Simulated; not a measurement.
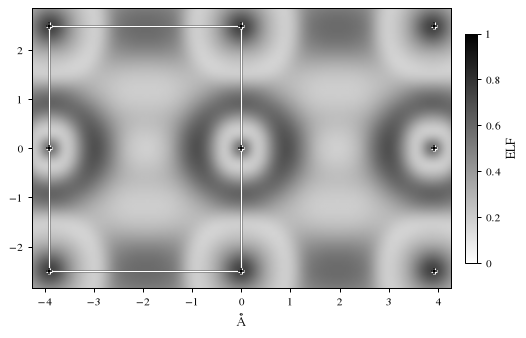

The electron localisation function on a plane through atoms (crosses mark nuclei in the plane).

All numbers below come from an electronic-structure code, Kohn-Sham DFT of a periodic cell, PBE, built-in PAW.

Candidates:
A. Li2O, a = 4.65 Å, b = 4.65 Å, c = 4.65 Å, α = 90.00°, β = 90.00°, γ = 90.00°. Space group Fm-3m; a cell that goes back to a database of computed crystals (as listed there, or changed since), not necessarily the ambient phase.
B. SiNi2, a = 3.91 Å, b = 3.91 Å, c = 4.99 Å, α = 90.00°, β = 90.00°, γ = 120.00°. Space group P6₃/mmc; the program warned that a starting moment wasn't kept; spin-polarised, but the moments vanished.
C. NaCl, a = 4.33 Å, b = 4.51 Å, c = 6.25 Å, α = 90.00°, β = 90.00°, γ = 90.00°. Space group Imm2; a generated structure, not necessarily the stable one.

Q: Which candidate gave the map?

A: Candidate B: SiNi2 on the (010) plane of the conventional cell, which holds Ni and Si. Si–Ni (2.49 Å): the ELF peaks at about 0.60 in the valence shell of Si, 0.9 Å from its nucleus, and is about 0.40 at the midpoint.

Wall-clock times: PBE single point (3 atoms), 0.36 s on 2 threads of Intel Xeon 6975P-C (Granite Rapids); PBE relaxation (2 atoms), 7 s on 2 threads of Arm Neoverse V2; PBE cell relaxation (6 atoms), 28 s on 2 threads of Arm Neoverse V2. Each time covers all that its run computed. The hosts were shared, so the times are rough. The program was a development build.
